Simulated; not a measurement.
# CrCuO2 (R-3m): equation of state, part 2 of 2

The steps go on from the part before.

### 4 Single point, PBEsol, collinear spin, ferromagnetic start, 10.69 Å³/atom (volume scaled by 0.98)

The input, input.yaml:

```yaml
crystal:
  lattice:
    - [1.476721847, 0.8525857559, 5.6617438138]
    - [-1.476721847, 0.8525857559, 5.6617438138]
    - [0.0, -1.7051715118, 5.6617438138]
  atoms:
    - { symbol: Cu, position: [0.0, 0.0, 0.0], spin: 0.6 }
    - { symbol: Cr, position: [0.5, 0.5, 0.5], spin: 3.0 }
    - { symbol: O, position: [0.89208, 0.89208, 0.89208] }
    - { symbol: O, position: [0.10792, 0.10792, 0.10792] }
hamiltonian:
  xc: pbesol
  pseudopotentials: { kind: paw }
magnetization:
  spin_polarized: true
kpoints:
  mp_grid: { grid: [10, 10, 10] }
scf:
  occupations: { method: fermi_dirac, width: 0.05 }
output:
  forces: true
  stress: true
  eigenvalues: true
  write_density: true
  write_potential: true
  elf: true
  volumetric_format: npy
```

On the command line:

```
$ dft run input.yaml --threads 2 --pin off --max-ram 5632MiB --backend cpu --events-out ev --progress --plain --runs-dir out
```

Wall time 16 s (2 threads of Arm Neoverse V1, shared host); peak memory 0.51 GiB.

Results (log left out):

- Free energy: -11060.2159 eV
- Pressure: 0.1 GPa
- Band gap on the k mesh: 0.91 eV, indirect (least direct gap 1.13 eV)
- Net moment: 3.00 μB per cell
- Absolute moment: 3.05 μB per cell
- Site moments: Cu +0.01; Cr +2.37; O +0.01 μB

Caveat: the pressure holds a Pulay correction of +0.7 GPa for the finite cutoff; only a ferromagnetic start was run, and an antiferromagnetic order may lie lower in energy; the PAW data sets come from PBE, with cores solved anew for the run's functional, which leaves a small shift of forces and pressure.

### 5 Single point, PBEsol, collinear spin, ferromagnetic start, 10.91 Å³/atom

Changes to input.yaml since step 4:

```diff
@@ -2,5 +2,5 @@
   lattice:
-    - [1.476721847, 0.8525857559, 5.6617438138]
-    - [-1.476721847, 0.8525857559, 5.6617438138]
-    - [0.0, -1.7051715118, 5.6617438138]
+    - [1.4867, 0.8583466452, 5.7]
+    - [-1.4867, 0.8583466452, 5.7]
+    - [0.0, -1.7166932904, 5.7]
   atoms:
@@ -23,5 +23 @@
   eigenvalues: true
-  write_density: true
-  write_potential: true
-  elf: true
-  volumetric_format: npy
```

Potentials or basis: built-in PAW.

On the command line:

```
$ dft run input.yaml --threads 2 --pin off --max-ram 5632MiB --backend cpu --events-out ev --progress --plain --runs-dir out
```

The log of the run:

```text
Warning: RAYON_NUM_THREADS=2 ignored (pool sized by the plan → 2); use --threads N
basis.fft_grid_basis auto: the FFT boxes are laid along the combinations [[1, 0, -1], [0, 1, -1], [0, 0, 1]] of the cell's own vectors, 2.973, 2.973 and 5.953 Å long. The dense box has 20×20×40 points. Along the cell's own vectors, as sized, it would have 40×40×40, 4.00 times as many. Of the 12 symmetry operations that the crystal satisfies within crystal.symmetry.tolerance (time reversal apart; of a slab, those that keep its plane) the dense box along the cell's own vectors carries 12, and the one as laid loses 8 of those. basis.fft_grid_basis: typed keeps the cell's own vectors: state it where this run's energies or levels are differenced outside the engine with another run's, or held beside a run that keeps those vectors.
Engine: dft, aarch64-unknown-linux-gnu
Pseudopotentials: kind: paw
Pseudopotential: Cu, paw, valence charge 19, recommended cutoff 420 eV (normal), Cu.paw
Pseudopotential: Cr, paw, valence charge 14, recommended cutoff 420 eV (normal), Cr.paw
Pseudopotential: O, paw, valence charge 6, recommended cutoff 420 eV (normal), O.paw
Functional definition: PBEsol
  exchange = pbesol_x
  correlation = pbesol_c
Crystal: 4 atoms, lattice volume = 43.643 Å³
Basis set: ecut = 420 eV, 817 PW (Γ), FFT grids on a1−a3, a2−a3, a3, exchange–correlation on 40×40×80 points (8 copies of the dense FFT grid, shifted against one another)
Bands: 30, of which v1, the nominal top of the filled ones, is band 23 counted from 1 (22 counted from 0)
Symmetry: 12 space group operations
Space group: R-3m (ITA 166), of the structure as read, at distance tolerance 3.5e-5 Å
Magnetic group: BNS 166.97 (UNI 1327), of the structure as read, at distance tolerance 3.5e-5 Å
k-points: 116 of 1000
Non-local potential: Cu, projectors of the file, l = 0: 3, l = 1: 2, l = 2: 3, l = 3: 1
Non-local potential: Cr, projectors of the file, l = 0: 3, l = 1: 2, l = 2: 3, l = 3: 1
Non-local potential: O, projectors of the file, l = 0: 2, l = 1: 2, l = 2: 1
PAW form: soft (Blöchl's): semilocal exchange-correlation on the pseudo side does not see the compensation charge
PAW frozen core: Cu, regenerated for the run's functional, and the local potential with it (the file was generated under x = pbe(κ = 0.804, μ = 0.2195149727645171), c = pbe(β = 0.06672455060314922))
PAW frozen core: Cr, regenerated for the run's functional, and the local potential with it (the file was generated under x = pbe(κ = 0.804, μ = 0.2195149727645171), c = pbe(β = 0.06672455060314922))
PAW frozen core: O, regenerated for the run's functional, and the local potential with it (the file was generated under x = pbe(κ = 0.804, μ = 0.2195149727645171), c = pbe(β = 0.06672455060314922))
[... 23 lines left out ...]
SCF converged after 11 iterations
Magnetization: 3.0000 μB (24.0000 up, 21.0000 down)
Absolute magnetization: 3.0672 μB (∫|ρ↑−ρ↓|, with the PAW one-centre terms)
Spin contamination: 0.0237 ħ² per cell (⟨S²⟩ above its minimum at these occupations)
Per-site moments (μB) at R_I (Å): [(0.00934915970437338, 0.7612407000000001), (2.3945400717835947, 0.8204699369890263), (0.0023501871461608947, 0.7612407000000003), (0.0023501871461609845, 0.7612407000000001)]
Free energy (F): -11060.206367 eV
Harris-Foulkes:  -11060.206367 eV  (|F-HF|=4.18e-9)
Internal energy: -11060.206364 eV  (E = F + TS)
E sigma→0 (E₀):  -11060.206365 eV
Entropy (-TS):   -0.000002 eV (-0.001 meV/atom)
Fermi energy:    12.304362 eV
--- Per-component energies (eV) ---
  E_band       = -673.251303
  E_kinetic    = 988.592573
  E_local      = -6897.567271  (includes V_loc(G=0)·N_el)
  E_nonlocal   = 575.683044
  E_hartree    = 2950.500110
  E_xc         = -369.976472
  E_vxc        = -475.535332  (∫ρ·V_xc dr)
  E_paw        = -3102.470136  (= ΣΔE_a)
  E_vpaw       = -765.433930  (= ΣTr[D̂ρ^β])
  E_aug_tail   = 0.005490  (compensation charges beyond the density's cutoff)
  E_ewald      = -5205.410481
  E_core_change = 0.436778  (= ΣΔE_core)
  E_smearing   = -0.000002  (= −TS)
  E_closure    = 0.000000  (closes the sum)
  Σ components = -11060.206367   (vs F -11060.206367, Δ=0.00e0)
--- Forces (eV/Å), atoms counted from 1 ---
  atom   1  Cu     0.00000000     0.00000000     0.00000000
  atom   2  Cr    -0.00000000     0.00000000     0.00000000
  atom   3  O     -0.00000000     0.00000000    -0.06262262
  atom   4  O      0.00000000    -0.00000000     0.06262262
  max |Σ_I F_I| component: 2.78e-17 eV/Å
--- Stress (GPa, compression-positive) ---
       -2.602872       0.000000       0.000000
        0.000000      -2.602872      -0.000000
        0.000000      -0.000000      -5.587517
  P = ⅓ Tr σ = -3.5978 GPa (-35.978 kbar)
--- Band table (eV; the first three rows and the last of 232) ---
  k-point 0 ↑: bands = ["-100.0203", "-60.9489", "-57.7423", "-57.4655", "-57.4655", "-32.4139", "-32.3507", "-32.3507", "-8.5600", "-7.0192", "3.3324", "5.8170", "5.8170", "7.5919", "7.6851", "8.8467", "8.8467", "9.5534", "9.5534", "9.8078", "9.8078", "10.6300", "10.6300", "10.9859", "13.8078", "14.6101", "14.6101", "18.1144", "20.1090", "24.0462"]
  k-point 1 ↑: bands = ["-100.0202", "-60.9468", "-57.7422", "-57.4667", "-57.4658", "-32.4105", "-32.3693", "-32.3548", "-8.4584", "-7.0309", "3.4773", "5.5606", "5.8875", "7.5611", "7.8402", "8.5500", "8.5686", "9.5361", "9.6211", "9.7914", "9.8217", "10.7563", "10.8606", "11.0273", "13.9358", "14.3527", "14.5480", "18.5695", "20.3401", "24.3213"]
  k-point 2 ↑: bands = ["-100.0200", "-60.9416", "-57.7419", "-57.4697", "-57.4666", "-32.4181", "-32.4014", "-32.3655", "-8.1828", "-7.0638", "3.8708", "5.1584", "6.0705", "6.8120", "8.0306", "8.0617", "8.5808", "9.5067", "9.7712", "9.8054", "9.8754", "10.8683", "11.1859", "11.2345", "13.8152", "14.3076", "14.4179", "19.5320", "20.8913", "23.5225"]
  k-point 115 ↓: bands = ["-100.0140", "-58.0117", "-57.7307", "-57.4605", "-57.4605", "-29.4887", "-29.4868", "-29.4868", "-8.3053", "-7.1718", "4.9042", "5.8106", "6.4896", "6.4896", "7.8575", "8.2183", "8.2183", "9.5832", "9.5832", "10.5950", "10.5950", "13.5394", "13.5394", "14.3660", "14.9047", "15.8224", "15.8224", "17.2502", "20.7834", "25.1010"]
```

Run time: 13 s. Hardware: 2 threads of Arm Neoverse V1, shared host; peak memory 0.51 GiB.

Results:

* Free energy: -11060.2064 eV
* Pressure: -3.6 GPa
* Largest force: 0.063 eV/Å
* Band gap on the k mesh: 0.97 eV, indirect (least direct gap 1.11 eV)
* Net moment: 3.00 μB per cell
* Absolute moment: 3.07 μB per cell
* Site moments: Cu +0.01; Cr +2.39; O +0.00 μB

Caveat: the pressure holds a Pulay correction of +0.7 GPa for the finite cutoff; only a ferromagnetic start was run, and an antiferromagnetic order may lie lower in energy; the PAW data sets come from PBE, with cores solved anew for the run's functional, which leaves a small shift of forces and pressure.

### 6 Single point, PBEsol, collinear spin, ferromagnetic start, 11.13 Å³/atom (volume scaled by 1.02)

Changes to input.yaml since step 5:

```diff
@@ -2,5 +2,5 @@
   lattice:
-    - [1.4867, 0.8583466452, 5.7]
-    - [-1.4867, 0.8583466452, 5.7]
-    - [0.0, -1.7166932904, 5.7]
+    - [1.4965459823, 0.8640312257, 5.7377494445]
+    - [-1.4965459823, 0.8640312257, 5.7377494445]
+    - [0.0, -1.7280624515, 5.7377494445]
   atoms:
```

Potentials or basis: built-in PAW.

On the command line:

```
$ dft run input.yaml --threads 2 --pin off --max-ram 5632MiB --backend cpu --events-out ev --progress --plain --runs-dir out
```

Run time: 13 s. Hardware: 2 threads of Arm Neoverse V1, shared host; peak memory 0.52 GiB.

It converged, with:

- Free energy: -11060.1775 eV
- Pressure: -6.9 GPa
- Largest force: 0.119 eV/Å
- Band gap on the k mesh: 0.95 eV, indirect (least direct gap 1.09 eV)
- Net moment: 3.00 μB per cell
- Absolute moment: 3.08 μB per cell
- Site moments: Cu +0.01; Cr +2.41; O -0.00 μB

Caveat: the pressure holds a Pulay correction of +0.7 GPa for the finite cutoff; only a ferromagnetic start was run, and an antiferromagnetic order may lie lower in energy; the PAW data sets come from PBE, with cores solved anew for the run's functional, which leaves a small shift of forces and pressure.

### 7 Single point, PBEsol, collinear spin, ferromagnetic start, 11.35 Å³/atom (volume scaled by 1.04)

Changes to input.yaml since step 6:

```diff
@@ -2,5 +2,5 @@
   lattice:
-    - [1.4965459823, 0.8640312257, 5.7377494445]
-    - [-1.4965459823, 0.8640312257, 5.7377494445]
-    - [0.0, -1.7280624515, 5.7377494445]
+    - [1.5062640857, 0.8696419753, 5.7750086018]
+    - [-1.5062640857, 0.8696419753, 5.7750086018]
+    - [0.0, -1.7392839506, 5.7750086018]
   atoms:
```

On the command line:

```
$ dft run input.yaml --threads 2 --pin off --max-ram 5632MiB --backend cpu --events-out ev --progress --plain --runs-dir out
```

Run time: 13 s. Hardware: 2 threads of Arm Neoverse V1, shared host; peak memory 0.52 GiB.

It converged, with:

```yaml
Free_energy: -11060.1315 eV
Pressure: -9.9 GPa
Largest_force: 0.171 eV/Å
Band_gap_on_the_k_mesh: 0.92 eV, indirect (least direct gap 1.07 eV)
Net_moment: 3.00 μB per cell
Absolute_moment: 3.10 μB per cell
Site_moments: Cu +0.01; Cr +2.43; O -0.01 μB
```

Caveat: the pressure holds a Pulay correction of +0.6 GPa for the finite cutoff; only a ferromagnetic start was run, and an antiferromagnetic order may lie lower in energy; the PAW data sets come from PBE, with cores solved anew for the run's functional, which leaves a small shift of forces and pressure.

### 8 Single point, PBEsol, collinear spin, ferromagnetic start, 11.57 Å³/atom (volume scaled by 1.06)

Changes to input.yaml since step 7:

```diff
@@ -2,5 +2,5 @@
   lattice:
-    - [1.5062640857, 0.8696419753, 5.7750086018]
-    - [-1.5062640857, 0.8696419753, 5.7750086018]
-    - [0.0, -1.7392839506, 5.7750086018]
+    - [1.5158583831, 0.8751812455, 5.8117930878]
+    - [-1.5158583831, 0.8751812455, 5.8117930878]
+    - [0.0, -1.7503624911, 5.8117930878]
   atoms:
@@ -23 +23,5 @@
   eigenvalues: true
+  write_density: true
+  write_potential: true
+  elf: true
+  volumetric_format: npy
```

On the command line:

```
$ dft run input.yaml --threads 2 --pin off --max-ram 5632MiB --backend cpu --events-out ev --progress --plain --runs-dir out
```

It took 17 s on 2 threads of Arm Neoverse V1, shared host; peak memory 0.53 GiB.

The run converged. Its results:

```yaml
Free_energy: -11060.0700 eV
Pressure: -12.6 GPa
Largest_force: 0.220 eV/Å
Band_gap_on_the_k_mesh: 0.89 eV, indirect (least direct gap 1.04 eV)
Net_moment: 3.00 μB per cell
Absolute_moment: 3.11 μB per cell
Site_moments: Cu +0.00; Cr +2.45; O -0.01 μB
```

Caveat: the pressure holds a Pulay correction of +0.6 GPa for the finite cutoff; only a ferromagnetic start was run, and an antiferromagnetic order may lie lower in energy; the PAW data sets come from PBE, with cores solved anew for the run's functional, which leaves a small shift of forces and pressure.

### 9 Equation of state, PBEsol, collinear spin, ferromagnetic start

Potentials or basis: built-in PAW.

This step only gathers the single runs of the series.

Results:

```yaml
Equilibrium_volume: 10.70 Å³/atom
Bulk_modulus_at_fixed_shape_and_positions: 193 GPa
Pressure_derivative_of_the_bulk_modulus: 4.5
```

Energy against volume, from the lowest point:
```
volume (Å³/atom)  energy (meV/atom)
          10.256              11.99
          10.474               3.00
          10.692               0.00
          10.911               2.39
          11.129               9.61
          11.347              21.11
          11.565              36.47
```

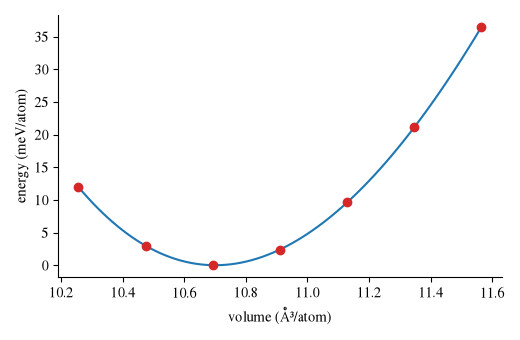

E(V) and its fit.

Caveat: the cell was scaled at fixed shape and fractional positions, which overstates the stiffness of a crystal with free parameters, most of all of layers and chains.
